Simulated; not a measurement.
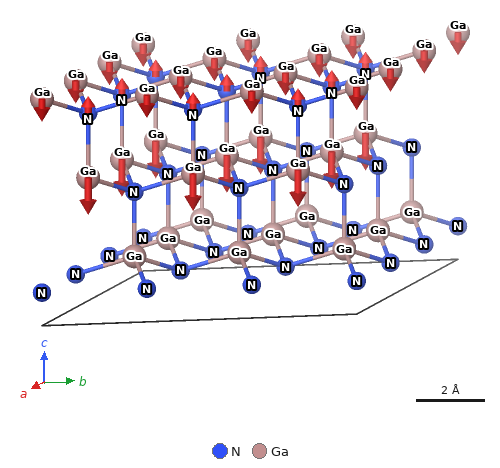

This is a constrained relaxation of a slab of composition GaN (cut from the F-43m phase). The starting structure is drawn; red arrows show the displacements, 10 times their true length.

A ball-and-stick model of the 3 × 3 repeat of the cell, outlined in the plane, without the vacuum, seen slightly off an axis.

Case: clean slab, lower half held. The slab is the (1 1 1) face of GaN. 3 atoms are held fixed.

All numbers below come from DFT PBEsol, scalar-relativistic, plane waves, PAW. Set-up: plane-wave cutoff 420 eV; k-point mesh 9 × 9 × 1; occupations gaussian; smearing width 0.05 eV; no spin polarisation; dipole correction; atoms relaxed in a fixed cell; force threshold 0.03 eV/Å; at most 70 steps.

Q: What happened in the run?

A: After 4 geometry steps the energy has fallen by 99.4 meV per cell of the calculation. The largest force component left free by the constraints goes from 1.5 to 0.017 eV/Å. The atom that moves furthest is a Ga atom (0.11 Å along the normal (−c)). By element the largest moves are Ga 0.11 Å, N 0.05 Å. The cell doesn't change. Among the contacts that change: Ga–N 1.948 → 2.112 Å, Ga–N 1.948 → 1.911 Å. Among the angles between lasting bonds that change: Ga–N–Ga 109.5° → 106.1°, Ga–N–Ga 109.5° → 112.6°, N–Ga–N 109.5° → 112.6°.

Timing: a run of the PBEsol relaxation behind this (6 atoms in its input) took 28 s of wall time on one thread of Intel Xeon 6975P-C (Granite Rapids), with a peak memory of 0.47 GiB. Launch command: `dft run input.yaml --threads 1 --pin off --max-ram 2560MiB --backend cpu --events-out ev --progress --plain --runs-dir out`. The host was shared, so the time is rough. The program was a development build.
